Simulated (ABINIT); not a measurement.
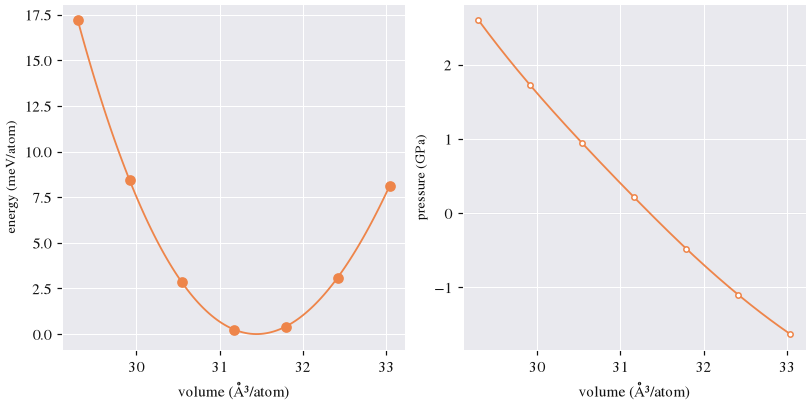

Caption: Energy and pressure against volume for LaMg, space group Pm-3m (No. 221).

A third-order Birch–Murnaghan fit gives V0 = 31.44 Å³/atom, B0 = 34.3 GPa and B′ = 3.0. The energy is 17.20 meV/atom at volume 29.30 Å³/atom and 8.10 meV/atom at 33.04 Å³/atom; the lowest computed point is at volume 31.17 Å³/atom (0.25 meV/atom). The pressure falls from 2.60 GPa at volume 29.30 Å³/atom to −1.63 GPa at 33.04 Å³/atom, and changes sign near 31.36 Å³/atom.

Method: plane-wave DFT, no spin polarisation; energies at scaled volumes of the given cell, shape and fractions fixed, counted from the fit's minimum, third-order Birch-Murnaghan fit (ABINIT 10.8.3). Level: PBE.

| setting | value |
| --- | --- |
| k mesh | 7×7×7 |
| occupations | Fermi–Dirac |
| smearing width | 0.05 eV |
| potentials | JTH PAW PBE v2.0 |
| wave cutoff | 544.2 eV |
| program settings | ecut fine grid 1088.46 eV |

Cell as given: a = 3.965 Å, b = 3.965 Å, c = 3.965 Å, α = 90.00°, β = 90.00°, γ = 90.00°; 2 atoms.

Limits of the calculation: pressures at fixed basis lie under the slope of the energies.

Time and hardware: the PBE equation of state behind this (2 atoms in its input) took 2 min (wall time) on one thread of Arm Neoverse V1. The command was `abinit run.abi > log 2>&1`. The host was shared with other jobs.
